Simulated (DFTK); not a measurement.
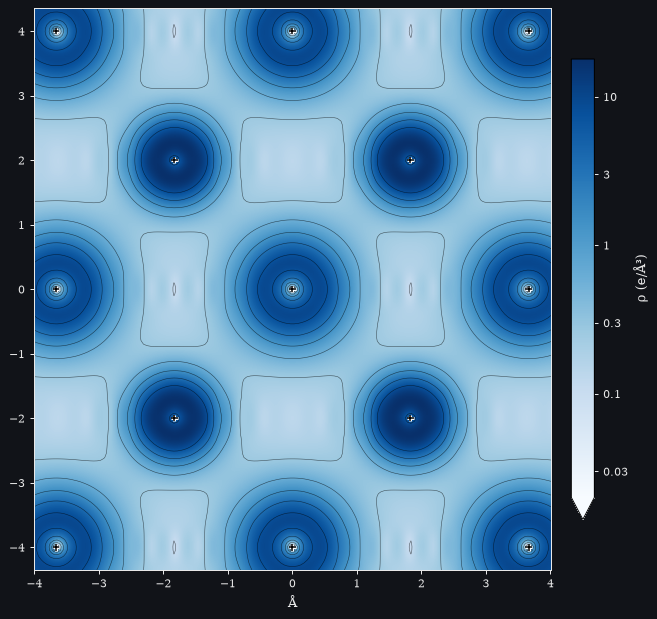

The valence pseudo-density on a plane through atoms (crosses mark nuclei in the plane).

Method: Kohn-Sham DFT of a periodic cell, PBE, dojo.nc.sr.PBE.v0_4_1.standard.upf (DFTK).

Candidates:
A. Pt, a = 2.76 Å, b = 2.76 Å, c = 4.79 Å, α = 90.00°, β = 90.00°, γ = 120.00°. Space group P6₃/mmc; a cell that goes back to a database of computed crystals (as listed there, or changed since), not necessarily the ambient phase.
B. Ti, a = 4.06 Å, b = 4.06 Å, c = 4.06 Å, α = 90.00°, β = 90.00°, γ = 90.00°. Space group Fm-3m; computed pressure about 4 GPa in this cell.
C. MnPt, a = 2.83 Å, b = 2.83 Å, c = 3.66 Å, α = 90.00°, β = 90.00°, γ = 90.00°. Space group P4/mmm; computed pressure about 5 GPa in this cell; spin-polarised.

Q: Which candidate gave the map?

A: Candidate C: MnPt on the (110) plane of the conventional cell, which holds Pt and Mn. Mn–Pt (2.71 Å): the density is about 0.33 e/Å³ at the midpoint.

Time and hardware: 3 timed runs behind this (PBE single point) took 55 s to 6 min of wall time each, on one thread of Intel Xeon 6975P-C (Granite Rapids). Launch command: `julia --threads=1 run.jl`. The hosts were shared with other jobs.
